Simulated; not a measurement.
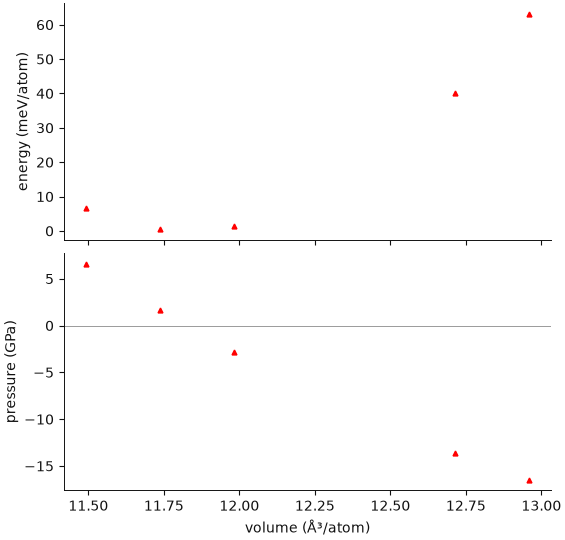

The plot gives the computed energy and pressure against volume for TiO₂, space group C2/m (No. 12).

Structure:
```xyz
12
Lattice="6.1536 -1.8835 0.0000 6.1536 1.8835 0.0000 -1.9283 0.0000 6.3290" Properties=species:S:1:pos:R:3 pbc="T T T"
Ti   10.5189    0.0000    1.8329
Ti    1.8562    0.0000    1.7959
Ti   -0.1400    0.0000    4.4961
Ti    8.5226    0.0000    4.5330
O     3.8886    0.0000    1.8569
O     1.9846    0.0000    4.1297
O     8.7534    0.0000    6.2992
O     8.3943    0.0000    2.1993
O    10.3741    0.0000    3.9874
O     1.6255    0.0000    0.0298
O     6.4903    0.0000    4.4721
O     0.0047    0.0000    2.3416
```

Computed with an electronic-structure code: plane-wave DFT, no spin polarisation; energies at scaled volumes of the given cell, shape and fractions fixed, counted from the fit's minimum, third-order Birch-Murnaghan fit. Level: r2SCAN with D4.

k mesh 8×8×4; occupations Fermi–Dirac; smearing width 0.05 eV; potentials built-in PAW; wave cutoff 500 eV; density cutoff 2000 eV.

The points at volume 12.23 Å³/atom and 12.47 Å³/atom are left out of the plot. What values does the calculation give there?

| volume (Å³/atom) | energy (meV/atom) | pressure (GPa) |
| --- | --- | --- |
| 12.23 | 8.76 | −6.78 |
| 12.47 | 21.88 | −10.36 |

Note: shape and atomic fractions are frozen while scaling, which makes layered, chain and framework solids too stiff.

Timing: the r2SCAN+D4 equation of state behind this (12 atoms in its input) took 7.1 min of wall time on 2 threads of Arm Neoverse V1. The host was shared, and the program was a development build.
